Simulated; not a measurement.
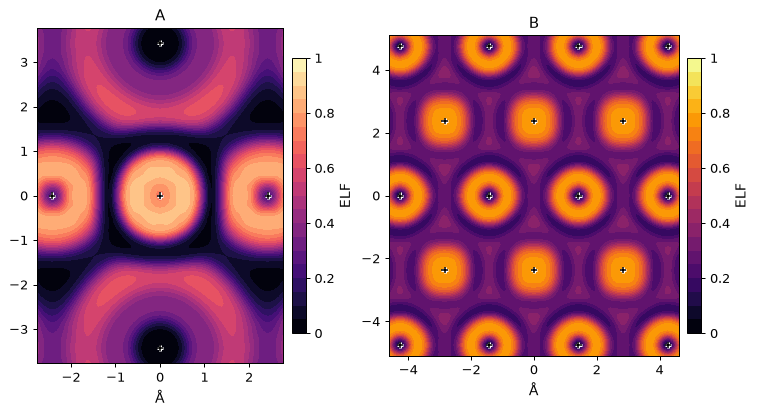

The electron localisation function of 2 systems, each on a plane through atoms (crosses mark nuclei in the plane).

Method: DFT r2SCAN, scalar-relativistic, plane waves, PAW.

System 1: NbRh, the (011̄) plane of the conventional cell. Space group P4/mmm; computed pressure about 4 GPa in this cell; computed without spin polarisation.

```
Nb Rh
1.0
     2.84200    0.00000    0.00000
     0.00000    2.84200    0.00000
     0.00000    0.00000    3.80900
Nb Rh
1 1
Direct
  0.00000 0.00000 0.00000
  0.50000 0.50000 0.50000
```

System 2: Ca3PbO, the (110) plane of the conventional cell. Space group Pm-3m.

```cif
data_structure
_symmetry_space_group_name_H-M 'P 1'
_symmetry_Int_Tables_number 1
_cell_length_a 4.8368
_cell_length_b 4.8368
_cell_length_c 4.8368
_cell_angle_alpha 90.000
_cell_angle_beta 90.000
_cell_angle_gamma 90.000
_cell_volume 113.16
loop_
_atom_site_label
_atom_site_type_symbol
_atom_site_fract_x
_atom_site_fract_y
_atom_site_fract_z
_atom_site_occupancy
Ca1 Ca 0.00000 0.50000 0.50000 1
Ca2 Ca 0.50000 0.00000 0.50000 1
Ca3 Ca 0.50000 0.50000 0.00000 1
Pb1 Pb 0.00000 0.00000 0.00000 1
O1 O 0.50000 0.50000 0.50000 1
```

Question: Which map belongs to which system?

Answer: Panel A is system 2, Ca3PbO: the plane holds Ca, Pb and O. Ca–O (2.42 Å): the ELF peaks at about 0.80 in the valence shell of O, 0.7 Å from its nucleus, and is about 0.05 at the midpoint (an ionic contact with no shared pair). Panel B is system 1, NbRh: the plane holds Nb and Rh. Nb–Rh (2.77 Å): the ELF is about 0.25 at the midpoint: no shared electron pair shows on this line.

Wall times: r2SCAN cell relaxation (5 atoms), 17 s on 2 threads of Intel Xeon 6975P-C (Granite Rapids); r2SCAN single point (2 atoms), 45 s on one thread of Arm Neoverse V1. Launch command of the longer: `dft run input.yaml --threads 1 --pin off --max-ram 2560MiB --backend cpu --events-out ev --progress --plain --runs-dir out`. This isn't a like-for-like benchmark. The hosts were shared, and the program was a development build.
